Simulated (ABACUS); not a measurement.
**Electronic-structure run, with input and output: Li (part 2 of 2)**

Li (Im-3m, 1 atom in the cell); Kohn-Sham DFT of a periodic cell, TPSS, SG15 ONCV 1.2 PBE, no spin polarisation (ABACUS 3.10.1); cutoff 1170.09 eV, 7×7×7 k-mesh, fermi-dirac of 0.05 eV. The structure derives from an entry of the Crystallography Open Database.

Geometry of the input (Å; fractional positions):
```
-1.7547  1.7547  1.7547
1.7547  -1.7547  1.7547
1.7547  1.7547  -1.7547
Li 0.0000  0.0000  0.0000
```

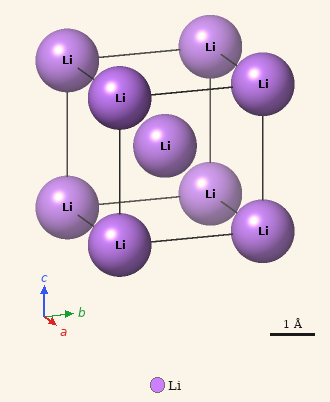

Fig. 1: The input geometry (spheres-only view of the cell 2 times as large as that of the calculation, set on its symmetry axes, seen slightly off an axis).

### What the program printed, continued
```
 PW ALGORITHM --------------- ION=   1  ELEC=   2--------------------------------

 Density error is 0.000459338099699
                          Error Threshold = 0.000422206266657
----------------------------------------------------------
     Energy           Rydberg                 eV
----------------------------------------------------------
 E_KohnSham     -14.3026733492       -194.5978541822
 E_Harris       -14.3684977367       -195.4934409197
 E_Fermi        0.0625448537         0.8509663914
----------------------------------------------------------

 PW ALGORITHM --------------- ION=   1  ELEC=   3--------------------------------

 Density error is 0.000106891830525
                          Error Threshold = 1.531126999e-05
----------------------------------------------------------
     Energy           Rydberg                 eV
----------------------------------------------------------
 E_KohnSham     -14.3123996085       -194.7301867292
 E_Harris       -14.3371692946       -195.0671955965
 E_Fermi        0.0605120063         0.8233080837
----------------------------------------------------------

 PW ALGORITHM --------------- ION=   1  ELEC=   4--------------------------------

 Density error is 6.53685285733e-06
                          Error Threshold = 3.56306101751e-06
----------------------------------------------------------
     Energy           Rydberg                 eV
----------------------------------------------------------
 E_KohnSham     -14.3148482649       -194.7635024084
 E_Harris       -14.3113993815       -194.7165779416
 E_Fermi        0.0608456856         0.8278480227
----------------------------------------------------------

 PW ALGORITHM --------------- ION=   1  ELEC=   5--------------------------------

 Density error is 3.08677300585e-06
                          Error Threshold = 2.17895095244e-07
----------------------------------------------------------
     Energy           Rydberg                 eV
----------------------------------------------------------
 E_KohnSham     -14.3179802631       -194.8061154296
 E_Harris       -14.3156460068       -194.7743562438
 E_Fermi        0.0607516588         0.8265687221
----------------------------------------------------------

 PW ALGORITHM --------------- ION=   1  ELEC=   6--------------------------------

 Density error is 2.37789276155e-07
                          Error Threshold = 1.02892433528e-07
----------------------------------------------------------
     Energy           Rydberg                 eV
----------------------------------------------------------
 E_KohnSham     -14.3179862409       -194.8061967615
 E_Harris       -14.3175420630       -194.8001534109
 E_Fermi        0.0604795148         0.8228660130
----------------------------------------------------------

 PW ALGORITHM --------------- ION=   1  ELEC=   7--------------------------------

 Density error is 1.01164838984e-08
                          Error Threshold = 7.92630920515e-09
----------------------------------------------------------
     Energy           Rydberg                 eV
----------------------------------------------------------
 E_KohnSham     -14.3179863863       -194.8061987405
 E_Harris       -14.3181742408       -194.8087546313
 E_Fermi        0.0604847201         0.8229368355
----------------------------------------------------------

 PW ALGORITHM --------------- ION=   1  ELEC=   8--------------------------------

 Density error is 8.6738494524e-09
                          Error Threshold = 3.37216129945e-10
----------------------------------------------------------
     Energy           Rydberg                 eV
----------------------------------------------------------
 E_KohnSham     -14.3179864349       -194.8061994012
 E_KS(sigma->0) -14.3178132624       -194.8038432690
 E_Harris       -14.3181522962       -194.8084560606
 E_band         -6.9266377712        -94.2417416709
 E_one_elec     -9.5257606246        -129.6046222793
 E_Hartree      3.4664743470         47.1638030905
 E_xc           -3.3194216435        -45.1630484168
 E_Ewald        -4.9389321688        -67.1976195312
 E_entropy(-TS) -0.0003463449        -0.0047122645
 E_descf        0.0000000000         0.0000000000
 E_exx          0.0000000000         0.0000000000
 E_Fermi        0.0604904701         0.8230150680
----------------------------------------------------------

 charge density convergence is achieved
 final etot is -194.8061994 eV
 EFERMI = 0.82301506801 eV

 STATE ENERGY(eV) AND OCCUPATIONS    NSPIN == 1
 1/5 kpoint (Cartesian) = 0.0000 0.0000 0.0000 (1961 pws)
       1       -46.8590     0.00583090
       2       -2.71544     0.00583090
       3        15.2448        0.00000
       4        15.2448        0.00000
       5        15.2448        0.00000
       6        19.4115        0.00000
       7        19.4115        0.00000
       8        19.4115        0.00000
       9        20.3731        0.00000
      10        20.3731        0.00000
      11        20.6492        0.00000
      12        20.6492        0.00000

 2/5 kpoint (Cartesian) = 0.040708 -0.040708 0.0000 (1972 pws)
       1       -46.8565      0.0699708
       2       -2.33059      0.0699708
       3        12.6197        0.00000
       4        13.7793        0.00000
       5        14.5657        0.00000
       6        16.9780        0.00000
       7        17.2795        0.00000
       8        19.2894        0.00000
       9        20.8839        0.00000
      10        21.8492        0.00000
      11        23.8770        0.00000
      12        24.0812        0.00000

 3/5 kpoint (Cartesian) = 0.081416 -0.081416 0.0000 (1968 pws)
       1       -46.8509      0.0699708
       2       -1.18109      0.0699708
       3        8.16982    1.07497e-65
       4        12.0584        0.00000
       5        13.2952        0.00000
       6        15.0054        0.00000
       7        16.9674        0.00000
       8        20.1784        0.00000
       9        23.3484        0.00000
      10        26.4753        0.00000
      11        27.9050        0.00000
      12        28.6005        0.00000

 4/5 kpoint (Cartesian) = 0.12212 -0.12212 0.0000 (1986 pws)
       1       -46.8463      0.0699708
       2       0.571785      0.0695138
       3        4.62331    6.85377e-35
       4        11.1405        0.00000
       5        12.5002        0.00000
       6        14.0128        0.00000
       7        17.1947        0.00000
       8        22.1392        0.00000
       9        24.8909        0.00000
      10        26.7630        0.00000
      11        27.7554        0.00000
      12        32.1480        0.00000

 5/5 kpoint (Cartesian) = 0.040708 0.040708 -0.081416 (1965 pws)
       1       -46.8524       0.139942
       2       -1.55988       0.139942
       3        10.1888    6.25200e-83
       4        10.9732        0.00000
       5        12.9389        0.00000
       6        17.0324        0.00000
       7        17.4204        0.00000
       8        19.8403        0.00000
       9        22.2900        0.00000
      10        24.8541        0.00000
      11        25.0745        0.00000
      12        28.0991        0.00000

------------------------------------------------------------------------------------------
 TOTAL-FORCE (eV/Angstrom)
------------------------------------------------------------------------------------------
                       Li1         0.0000000000         0.0000000000         0.0000000000
------------------------------------------------------------------------------------------

----------------------------------------------------------------
 TOTAL-STRESS (KBAR)
----------------------------------------------------------------
       -21.6178257862         0.0000000000         0.0000000000
         0.0000000000       -21.6178257862        -0.0000000000
        -0.0000000000        -0.0000000000       -21.6178257862
----------------------------------------------------------------
 TOTAL-PRESSURE: -21.617826 KBAR

 --------------------------------------------
 !FINAL_ETOT_IS -194.8061994012385014 eV
 --------------------------------------------
```

### Standard output
```
ABACUS v3.10.1

               Atomic-orbital Based Ab-initio Computation at UStc                    ,Local thread limit: 72

 dft_functional readin is: MGGA_X_TPSS+MGGA_C_TPSS
 dft_functional in pseudopot file is: PBE
 Please make sure this is what you need

%%%%%%%%%%%%%%%%%%%%%%%%%%%%%%%%%%%%%%%%%%%%%%%%%%%%%%%%%%%%%%%%%%%%%%%%%%%%%%%%%%%%%%%%%%%%%%%%%%%%%%%%%
 Warning: the number of valence electrons in pseudopotential > 1 for Li: [He] 2s1
 Pseudopotentials with additional electrons can yield (more) accurate outcomes, but may be less efficient.
 If you're confident that your chosen pseudopotential is appropriate, you can safely ignore this warning.
%%%%%%%%%%%%%%%%%%%%%%%%%%%%%%%%%%%%%%%%%%%%%%%%%%%%%%%%%%%%%%%%%%%%%%%%%%%%%%%%%%%%%%%%%%%%%%%%%%%%%%%%%

 UNIFORM GRID DIM        : 36 * 36 * 36
 UNIFORM GRID DIM(BIG)   : 36 * 36 * 36
func,idMGGA_X_TPSS 202
func,idMGGA_C_TPSS 231
 ---------------------------------------------------------
 Self-consistent calculations for electrons
 ---------------------------------------------------------
 SPIN    KPOINTS         PROCESSORS  THREADS
 1       20              4           4
 ---------------------------------------------------------
 Use plane wave basis
 ---------------------------------------------------------
 ELEMENT NATOM       XC
 Li      1
 ---------------------------------------------------------
 Initial plane wave basis and FFT box
 ---------------------------------------------------------
 -------------------------------------------
 SELF-CONSISTENT :
 -------------------------------------------
 START CHARGE      : atomic
 ITER       ETOT/eV          EDIFF/eV         DRHO         DKIN
 DA1     -1.93962557e+02   0.00000000e+00   1.2666e-02   9.4147e-01
 DA2     -1.94597854e+02  -6.35297607e-01   4.5934e-04   2.5968e-01
 DA3     -1.94730187e+02  -1.32332547e-01   1.0689e-04   2.1724e-02
 DA4     -1.94763502e+02  -3.33156792e-02   6.5369e-06   8.4943e-03
 DA5     -1.94806115e+02  -4.26130212e-02   3.0868e-06   2.3537e-03
 DA6     -1.94806197e+02  -8.13319433e-05   2.3779e-07   6.2997e-04
 DA7     -1.94806199e+02  -1.97894503e-06   1.0116e-08   5.3799e-04
 DA8     -1.94806199e+02  -6.60755564e-07   8.6738e-09   6.2244e-04
----------------------------------------------------------------
 TOTAL-STRESS (KBAR)
----------------------------------------------------------------
       -21.6178257862         0.0000000000         0.0000000000
         0.0000000000       -21.6178257862        -0.0000000000
        -0.0000000000        -0.0000000000       -21.6178257862
----------------------------------------------------------------
 TOTAL-PRESSURE: -21.617826 KBAR
```
